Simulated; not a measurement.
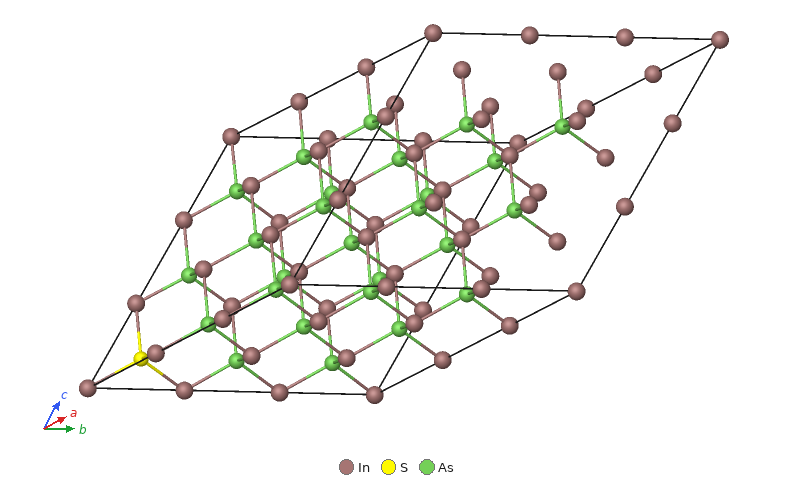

Drawn in the ball-and-stick manner and seen from a general direction. The wireframe shows the simulation cell.

- The stoichiometry is In27As26S.
- The lattice is face-centred cubic and the space group F-43m (No. 216).
- It has 54 atoms to the cell (27 In, 26 As, 1 S).
- Each S has four In in a tetrahedral arrangement. Each As atom has four In in a tetrahedral arrangement around it.
- By contacts within bonding range, the coordination numbers are In 4.
- The bonds build a three-dimensional framework.

Starting structure: a structure as deposited in the Crystallography Open Database, repeated into a supercell with a point defect put in. The atoms were relaxed in a fixed cell with the program, DFT, PBE, plane-wave PAW, scalar-relativistic.

At this level of theory the run's own cell isn't at rest (compressed, at 4 GPa), so its distances can differ from those at equilibrium, the more so the softer the solid.

A run of the calculation behind this (54 atoms in its input) needed 4.1 min on 4 threads of Arm Neoverse V1, with a peak memory of 6.1 GiB. The host was shared, so the time is rough. The program was a development build.
